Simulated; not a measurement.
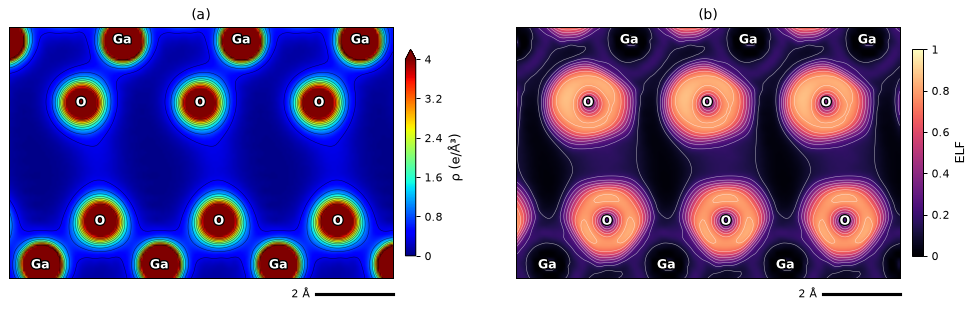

Figure 1: Ga2O3. (a) valence pseudo-density; (b) ELF on the (001) plane of the conventional cell.

Space group P-1; computed pressure about 5 GPa in this cell.

Method: DFT PBE, scalar-relativistic, plane waves, PAW.

Read the bonding off the picture.

- The section cuts through Ga and O sites.
- Atoms just off the plane (Ga, 0.9 Å away) can leave unmarked features too.
- Ga–O (1.92 Å): ρ at the midpoint is about 0.7 e/Å³; the ELF peaks at about 0.85 in the valence shell of O, 0.6 Å from its nucleus, and is about 0.35 at the midpoint.
- Ga–O (1.97 Å): the density is about 0.63 e/Å³ at the midpoint; the ELF peaks at about 0.85 in the valence shell of O, 0.6 Å from its nucleus, and is about 0.35 at the midpoint.
- Between the atoms the lowest density in this plane is 0.03 e/Å³.

Does the calculation give a band gap?

It is gapped, with a Kohn–Sham gap of 2.1 eV on the k-point mesh (the band edges may lie off the mesh, which would make the gap smaller).

Run time: the PBE relaxation behind this (10 atoms in its input) needed 4.3 min of wall time on 2 threads of Arm Neoverse V2, with a peak memory of 0.76 GiB. The host was shared, and the program was a development build.
